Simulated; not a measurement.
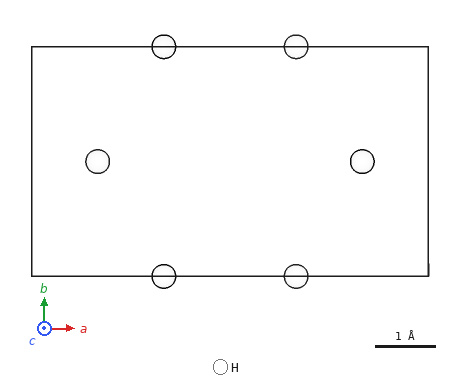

View along the c axis, drawn as a ball-and-stick model. Atoms at the boundary of the conventional unit cell (the box) are drawn once for each face, edge or corner they touch. Finite groups of bonded atoms are drawn whole.

The box has a = 6.66 Å, b = 3.84 Å, c = 5.05 Å, α = 90.00°, β = 94.30°, γ = 90.00°.

Bonds shown: H–H up to 0.85 Å (cut-off distances).

The composition is H.

### What lattice type does the structure have?

Base-centred monoclinic.

### What lies around H?

Each H has one H at about 0.7 Å.

### Is the bonded network molecular, chain-like, layered or three-dimensional?

The bonds build separate H2 groups.

Origin of the cell: a structure listed in the Materials Project. The cell was then strained or its atoms displaced on purpose. The program was used for an electronic-structure calculation on it.

The PBEsol single point behind this (4 atoms in its input) took 1.7 s of wall time on one thread (processor not recorded). The program was a development build.
